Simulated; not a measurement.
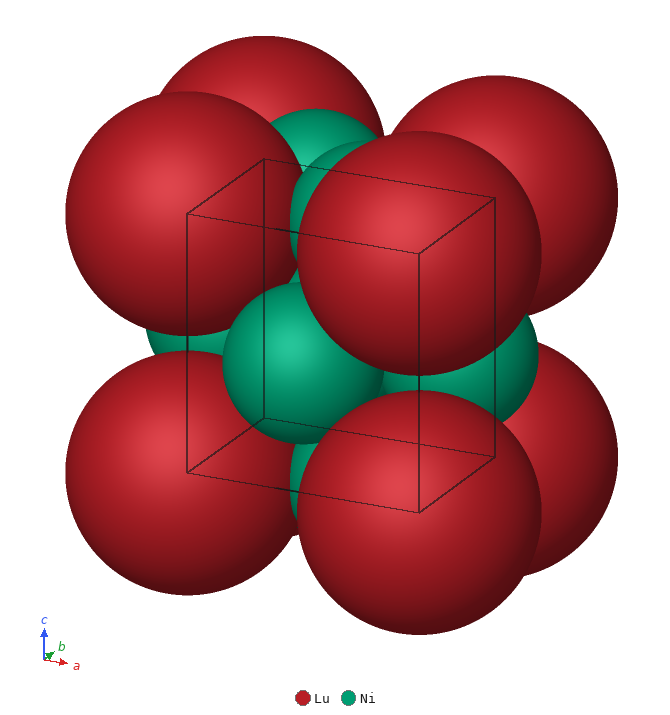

The figure gives a space-filling picture of the atoms, viewed slightly off an axis. Atoms at the boundary of the conventional unit cell (the box) are drawn once for each face, edge or corner they touch. Cell: a = 4.90 Å, b = 4.90 Å, c = 4.02 Å, α = 90.00°, β = 90.00°, γ = 120.00°.

Provenance: a structure as deposited in the Crystallography Open Database, scaled to 104.3 % of the listed volume; not relaxed. A calculation with the program used it as input.

> Summary of the structure:

The stoichiometry is LuNi₅. Space group P6/mmm (No. 191), lattice primitive hexagonal. Structure type: CaCu₅ type. The cell comprises 1 formula unit: 1 Lu, 5 Ni. Lu is linked to 18 Ni at about 2.8 to 3.2 Å.

Level of theory and settings: unnamed code, DFT, PAW plane waves, PBE, spin-orbit, plane waves up to 420 eV, a 7×7×8 k-point mesh, cold smearing of 0.19 eV, no moments seeded, so the run stays non-magnetic, spinor wavefunctions.

> Metal or not?

No gap: in this calculation bands cross the Fermi level.

> What net charge does each kind of atom have (Bader)?

Lu +1.63 e; Ni -0.36 to -0.30 e.

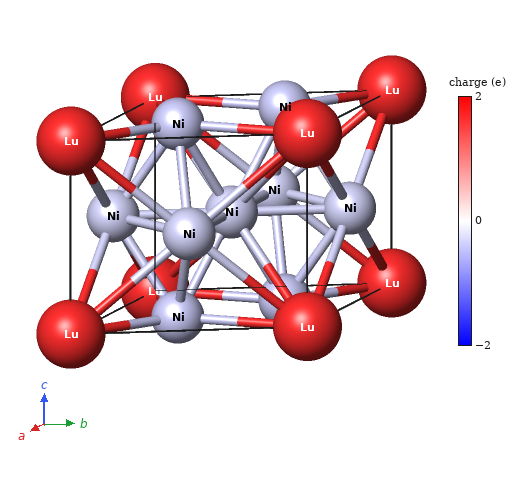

The atoms coloured by those charges. The run's cell of 6 atoms is drawn.

> Does this geometry sit at a stationary point of the energy?

No. All forces vanish to within 0.01 eV/Å. The pressure is -6.8 GPa, so the cell would contract.

Timing: the run behind this (6 atoms in its input) needed 3.2 min of wall time on 2 threads (processor not recorded). The program was a development build.
